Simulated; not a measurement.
Geometry optimisation.

Program: an electronic-structure code.

```
crystal:
  lattice:
    - [0.0, 2.849894, 2.849894]
    - [2.849894, 0.0, 2.849894]
    - [2.849894, 2.849894, 0.0]
  atoms:
    - { symbol: "Y", position: [0.5, 0.5, 0.5] }
    - { symbol: P, position: [0.0, 0.0, 0.0] }
  symmetry: { tolerance: 0.0003 }
kpoints:
  mp_grid: { grid: [6, 6, 6], shift: [0, 0, 0] }
magnetization:
  spin_polarized: false
scf:
  occupations: { method: fermi_dirac }
hamiltonian:
  pseudopotentials: { kind: paw }
  xc: pbesol
basis:
  ecutwfc: 420
output:
  forces: true
  stress: true
  eigenvalues: true
  write_density: true
  write_potential: true
  elf: true
  volumetric_format: npy
relax:
  max_steps: 40
  cell: {}
```

Run as:
```bash
dft run input.yaml --threads 1 --pin off --max-ram 2560MiB --backend cpu --events-out ev --progress --plain --runs-dir out
```

Question: How does the optimisation go?

Answer: The optimisation met its thresholds at geometry 4, counting the start as the first. The energy fell by about 16 meV/atom from the first step to the last. Step 2 went uphill and was rejected by the line search. All forces vanish by symmetry, so only the cell moves. The volume shrinks from 23.1 to 22.0 Å³ per atom (−5 %), overshooting to 20.7 at step 2.

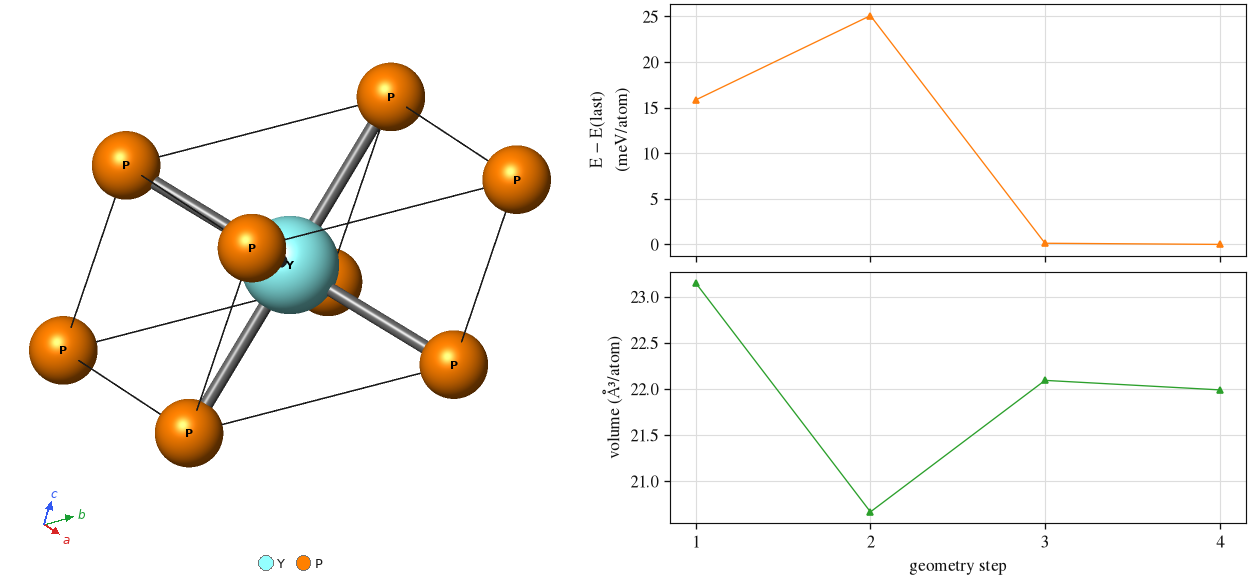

Beside the plot: the structure at the start.

History of the run, step by step. Atoms and cell relax. A closing SCF on a freshly chosen basis isn't drawn.

Time and hardware: the run behind this (2 atoms in its input) took 5 s on one thread of Arm Neoverse V1. The host was shared, so the time is rough. The program was a development build.
